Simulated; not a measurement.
System: a slab cut from FeBiO₃ (slab content Fe₆Bi₆O₁₈), space group R3c (No. 161).

Structure:
```
CELL_PARAMETERS angstrom
5.61864 -0.00085 0.00101
-2.80996 4.86836 0.00049
0.00127 -3.24359 4.67689
ATOMIC_POSITIONS crystal
Fe 0.68971 0.81911 0.79107
Fe 0.18975 0.81906 0.29107
Bi 0.91252 0.26457 0.45935
Bi 0.41247 0.26464 0.95935
O 0.97723 0.79754 0.60509
O 0.52567 0.94211 0.60488
O 0.47711 0.94219 0.10497
O 0.38088 0.34598 0.60506
O 0.02568 0.34598 0.10493
O 0.88089 0.79758 0.10515
```

Computed with an electronic-structure code: spacing and rumpling of the atomic planes of a slab cut from the relaxed bulk cell along the Miller plane (conventional indices), bottom to top, after all atoms relax, plane waves with PAW datasets, Γ-centred k mesh. Level: PBE, collinear spin, no spin-orbit coupling.

space group in which the indices count 1; Miller index h 1; Miller index k 0; Miller index l -1; top plane FeO; bottom plane O; planes 12; surface cell (1, 1); slab thickness as cut 10.19 Å; vacuum 15 Å; surface area 32.01 Å²; surface a 5.621 Å; surface b 5.694 Å; surface angle 90 °; slab atoms 30; wave cutoff 420 eV; k mesh 5×5×1; occupations Gaussian; smearing width 0.05 eV; boundary dipole corrected.

Predict the spacing change of each pair of planes. The cases: 1–2; 2–3; 3–4; 4–5; 5–6; 6–7; 7–8; 8–9; 9–10; 10–11; 11–12.

The least value, −0.130 Å, is that of 11–12, and the largest, 0.057 Å, that of 9–10.

| pair of planes | spacing change (Å) | spacing to next (Å) | content of the two planes |
| --- | --- | --- | --- |
| 1–2 | −0.119 | 0.205 | O2 and Bi2 |
| 2–3 | 0.018 | 1.308 | Bi2 and O2 |
| 3–4 | −0.007 | 0.528 | O2 and Fe2O2 |
| 4–5 | −0.011 | 1.837 | Fe2O2 and O2 |
| 5–6 | 0.001 | 0.325 | O2 and Bi2 |
| 6–7 | −0.010 | 1.280 | Bi2 and O2 |
| 7–8 | 0.028 | 0.563 | O2 and Fe2O2 |
| 8–9 | −0.049 | 1.800 | Fe2O2 and O2 |
| 9–10 | 0.057 | 0.381 | O2 and Bi2 |
| 10–11 | −0.012 | 1.278 | Bi2 and O2 |
| 11–12 | −0.130 | 0.405 | O2 and Fe2O2 |

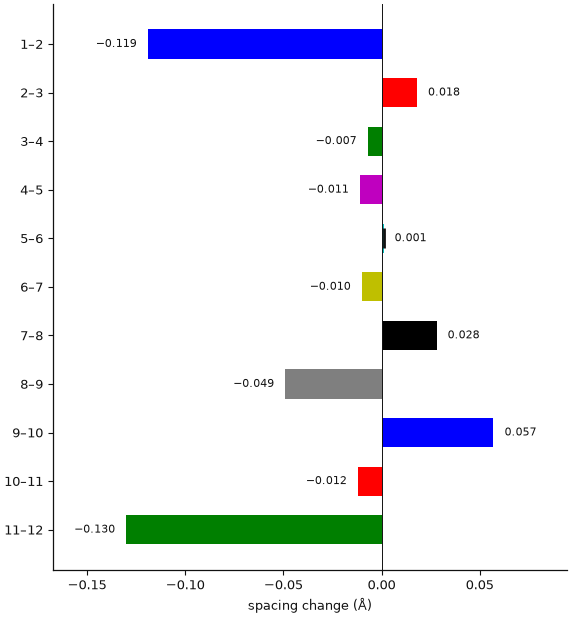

Keep in mind: a crossing between the sampled k points may be missed; odd k mesh can miss points on the zone edge; xc potential rough in thin density; the moment on Fe can depend on the start.

Wall time of the runs: PBE single point (2 runs, 10 to 30 atoms), 2.7 to 3.3 min each; PBE cell relaxation (10 atoms), 4.7 min; PBE relaxation (30 atoms), 26 min. They ran on 4 threads of Intel Xeon Platinum 8488C (Sapphire Rapids). Launch command: `dft run input.yaml --threads 4 --pin off --max-ram 10240MiB --backend cpu --events-out ev --progress --plain --runs-dir out`. This isn't a like-for-like benchmark. The hosts were shared, and the program was a development build.
